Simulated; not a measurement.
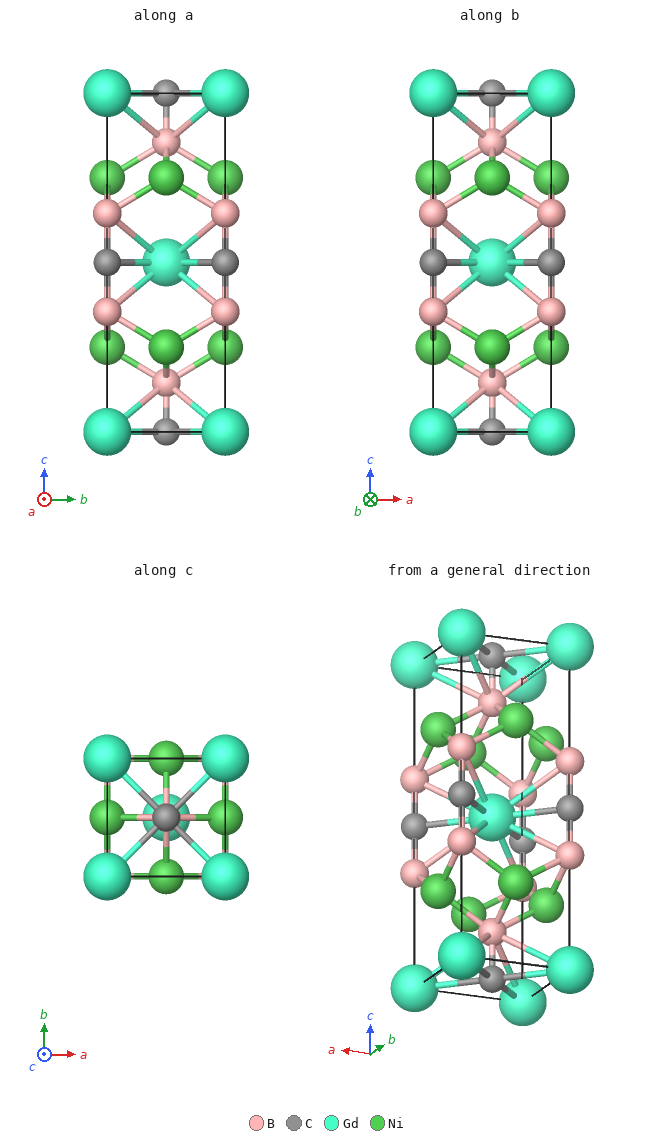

The structure above is drawn in ball-and-stick style and viewed along the a axis, along the b axis, along the c axis and from a general direction. The parallelepiped is the conventional unit cell.

Lattice: a = 3.597 Å, b = 3.597 Å, c = 10.327 Å, α = 90.00°, β = 90.00°, γ = 90.00°.

Treated as bonds: B–C up to 1.86 Å, B–Gd up to 3.64 Å, B–Ni up to 2.64 Å, C–Gd up to 3.20 Å (cut-off distances).

Q: Determine the stoichiometry.

A: GdNi2B2C. The cell holds 2 Gd, 4 Ni, 4 B, 2 C, counting shared atoms by their share.

Q: Lattice type?

A: Body-centred tetragonal.

Q: Determine the space group.

A: I4/mmm (No. 139), with B on 4e, C on 2b, Gd on 2a and Ni on 4d.

Source of the structure: a structure listed in the Materials Project. Earlier steps of the study, as a rule a relaxation of our own, may have changed the cell and positions, so they can lie some per cent off the listed ones. A calculation with the program used it as input.

Cost: the PBE single point behind this (6 atoms in its input) took 7.6 s on 8 threads of Arm Neoverse V2, with a peak memory of 0.66 GiB. The host was shared, so the time is rough. The program was a development build.
